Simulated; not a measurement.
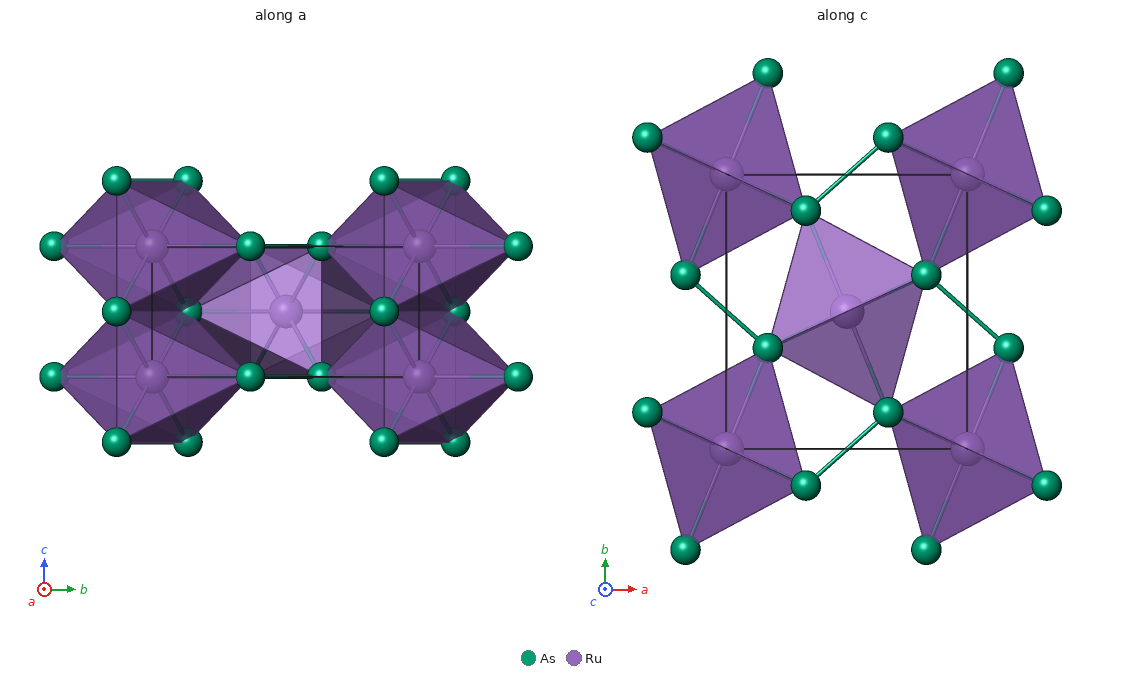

A polyhedral rendering, viewed along the a axis and along the c axis. Lines trace the edges of the simulation cell. Some atoms of the next cells are drawn as well.

This input was run:
```yaml
crystal:
  lattice:
    - [5.4056996808, 0.0, 0.0]
    - [0.0, 6.1684129883, 0.0]
    - [0.0, 0.0, 3.010271285]
  atoms:
    - { symbol: As, position: [0.32904974, 0.8668219319, 0.5] }
    - { symbol: As, position: [0.67095026, 0.1331780681, 0.5] }
    - { symbol: As, position: [0.17095026, 0.3668219319, 0.0] }
    - { symbol: As, position: [0.82904974, 0.6331780681, 0.0] }
    - { symbol: Ru, position: [0.5, 0.5, 0.5] }
    - { symbol: Ru, position: [0.0, 0.0, 0.0] }
kpoints:
  mp_grid: { grid: [4, 2, 6] }
  band_path:
    path:
      - [0.0, 0.0, 0.0]
      - [0.5, 0.0, 0.0]
      - [0.5, 0.5, 0.0]
      - [0.0, 0.5, 0.0]
      - [0.0, 0.0, 0.5]
      - [0.5, 0.0, 0.5]
      - [0.5, 0.5, 0.5]
      - [0.0, 0.5, 0.5]
      - [0.0, 0.25, 0.25]
      - [-0.5, -0.5, 0.153646]
      - [0.0, 0.0, 0.244792]
    npoints: 1
hamiltonian:
  xc: hse06
scf:
  occupations: { method: fixed }
  n_extra_bands: 5
output:
  forces: true
  stress: true
  eigenvalues: true
```
Run as:
```sh
dft run input.yaml --threads 4 --pin off --max-ram 4608MiB --backend cpu --events-out ev --progress --plain --runs-dir out
```

All computed values are from the program, DFT, HSE06, plane waves, PAW. Settings: a cutoff energy of 420 eV, k-grid 4×2×6, no spin polarisation.

**What is the band gap, if any?**

A semiconductor at this level, with a gap of 0.92 eV, indirect; the smallest direct gap is 1.52 eV.

**State the hydrostatic pressure.**

The computed pressure is -1.8 GPa (stretched: it would shrink). The stress isn't hydrostatic: its largest component is 4.1 GPa in size.

The initial geometry was a structure listed in the Materials Project. The cell was then strained or its atoms displaced on purpose. An electronic-structure calculation with the program was run on it.

Timing: the HSE06 single point behind this (6 atoms in its input) took 57 s of wall time on 4 threads of Intel Xeon 6975P-C (Granite Rapids), with a peak memory of 2.3 GiB. The host was shared, and the program was a development build.
